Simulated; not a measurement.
## Electronic structure of AlGaN2 in real space

```yaml
crystal:
  lattice:
    - [-3.11529, 0.00000, 0.00000]
    - [0.00000, 0.00000, -4.38433]
    - [0.00000, -6.23057, 0.00000]
  atoms:
    - { symbol: Al, position: [0.50000, 0.50000, 0.25000] }
    - { symbol: Al, position: [0.50000, 0.50000, 0.75000] }
    - { symbol: Ga, position: [0.00000, 0.00000, 0.50000] }
    - { symbol: Ga, position: [0.00000, 0.00000, 0.00000] }
    - { symbol: N, position: [0.50000, 0.25995, 0.50000] }
    - { symbol: N, position: [0.50000, 0.25995, 0.00000] }
    - { symbol: N, position: [0.00000, 0.74005, 0.25000] }
    - { symbol: N, position: [0.00000, 0.74005, 0.75000] }
```

Space group P-4m2; a cell that goes back to a database of computed crystals (as listed there, or changed since), not necessarily the ambient phase.

These are results of DFT LDA, scalar-relativistic, plane waves, PAW, not measurements.

In a PAW calculation such maps are meaningful between the atoms, not at the nuclei.

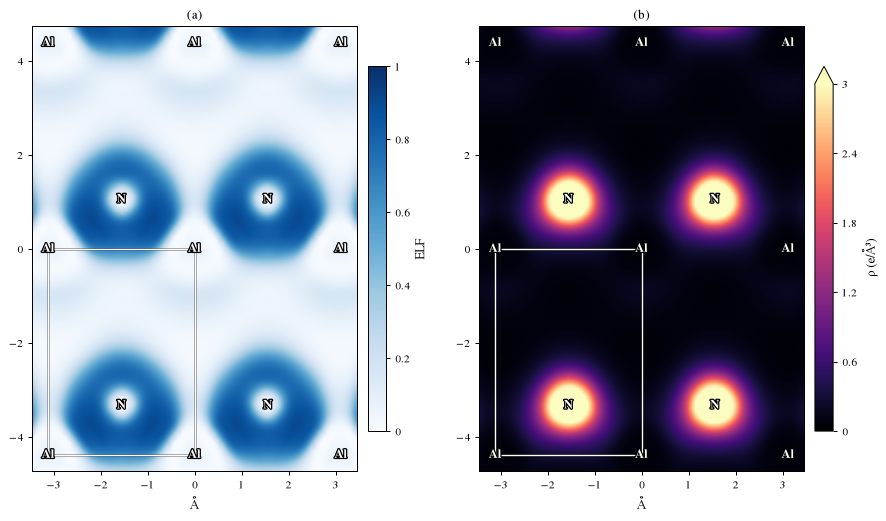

Figure 1. (a) electron localisation function; (b) valence pseudo-density on the (001) plane of the calculation cell.

Q: Interpret the plot.

A:
- The plane passes through Al and N nuclei.
- Al–N (1.88 Å): ρ is about 0.71 e/Å³ halfway; the ELF peaks at about 0.90 between the atoms, as expected for a polar covalent bond.
- Between the atoms the lowest density in this plane is 0.04 e/Å³.

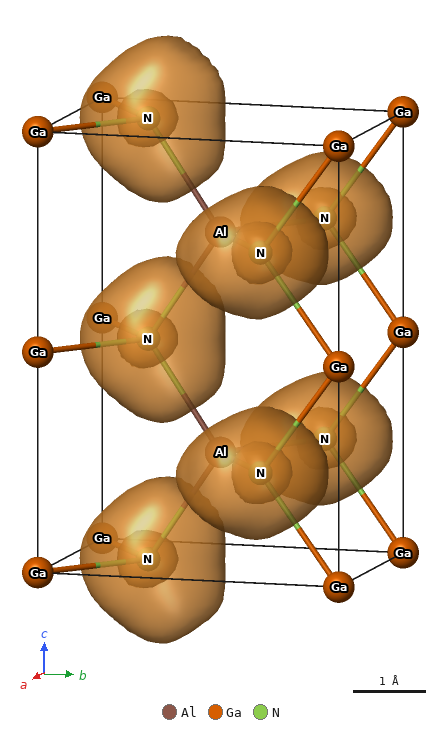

Figure 2. Isosurface of the ELF at 0.65 (orange), seen slightly off an axis. Core shells and regions of very low density are left out. Sticks mark near contacts.

Q: What do the ELF domains correspond to?

A: At this value the surface marks out four regions on N in which the atom's valence shell and bonds are merged, counted in one cell of 8 atoms. Regions shared between cells count once. Along the contacts the grid gives the following. Ga–N (1.93 Å): the ELF peaks at about 0.85 in the valence shell of N, 0.7 Å from its nucleus, and is about 0.45 at the midpoint.

Q: Metal or insulator at this level of theory?

A: It is gapped, with a Kohn–Sham gap of 3.1 eV on the k-point mesh (the band edges may lie off the mesh, which would make the gap smaller).

Timing: the LDA single point behind this (8 atoms in its input) took 6.7 s of wall time on one thread of virtual AMD Turin (Zen 5), with a peak memory of 0.44 GiB. The command was `dft run input.yaml --threads 1 --pin off --max-ram 2560MiB --backend cpu --events-out ev --progress --plain --runs-dir out`. The host was shared, so the time is rough. The program was a development build.
